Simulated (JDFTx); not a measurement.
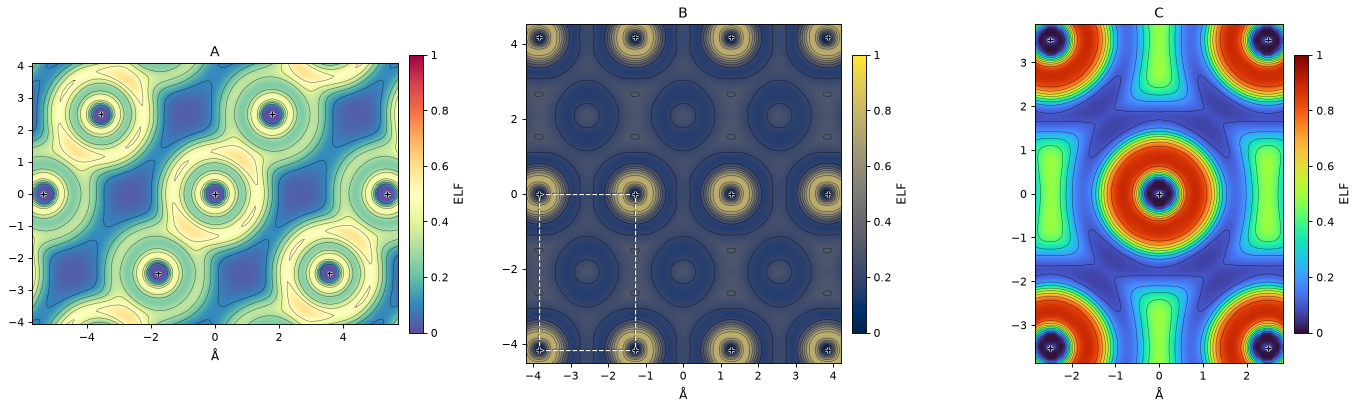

The electron localisation function of 3 systems, each on a plane through atoms (crosses mark nuclei in the plane).

All numbers below come from Kohn-Sham DFT of a periodic cell, PBE, PseudoDojo-SR-PBE-0.5-standard in JDFTx.

System 1: Ba, the (110) plane of the conventional cell. Space group Im-3m.

```yaml
crystal:
  lattice:
    - [4.97935, 0.00000, 0.00000]
    - [0.00000, 4.97935, 0.00000]
    - [0.00000, 0.00000, 4.97935]
  atoms:
    - { symbol: Ba, position: [0.00000, 0.00000, 0.00000] }
    - { symbol: Ba, position: [0.50000, 0.50000, 0.50000] }
```

System 2: Cu, the (010) plane of the conventional cell. Space group P6₃/mmc; a cell that goes back to a database of computed crystals (as listed there, or changed since), not necessarily the ambient phase.

```yaml
crystal:
  lattice:
    - [2.56744, 0.00000, 0.00000]
    - [-1.28372, 2.22347, 0.00000]
    - [0.00000, 0.00000, 4.16669]
  atoms:
    - { symbol: Cu, position: [0.66667, 0.33333, 0.75000] }
    - { symbol: Cu, position: [0.33333, 0.66667, 0.25000] }
```

System 3: SnSb, the (110) plane of the conventional cell. Space group R-3m.

```yaml
crystal:
  lattice:
    - [4.30683, 0.00000, 0.00000]
    - [-2.15341, 3.72982, 0.00000]
    - [0.00000, 0.00000, 10.72124]
  atoms:
    - { symbol: Sb, position: [0.33333, 0.66667, 0.16667] }
    - { symbol: Sb, position: [0.00000, 0.00000, 0.50000] }
    - { symbol: Sb, position: [0.66667, 0.33333, 0.83333] }
    - { symbol: Sn, position: [0.00000, 0.00000, 0.00000] }
    - { symbol: Sn, position: [0.66667, 0.33333, 0.33333] }
    - { symbol: Sn, position: [0.33333, 0.66667, 0.66667] }
```

Q: Match each panel to its system.

A: Panel A is system 3, SnSb: the plane holds Sb and Sn. Sn–Sb (3.06 Å): the ELF is about 0.55 at the midpoint. Panel B is system 2, Cu: the plane holds Cu. Cu–Cu (2.57 Å): the ELF is about 0.20 at the midpoint; no shared electron pair shows on this line. Panel C is system 1, Ba: the plane holds Ba. Ba–Ba (4.31 Å): the ELF is about 0.10 at the midpoint; no localised pair shows between them.

Wall-clock times: PBE equation of state (2 runs), 61 to 82 s each; PBE single point (2 atoms), 2.4 min. They ran on one thread of various Arm Neoverse and Intel Xeon processors. Launch command of the longest: `jdftx -c 1 -i SnSb.in -o SnSb.out`. Each time covers all that its run computed. The hosts were shared with other jobs.
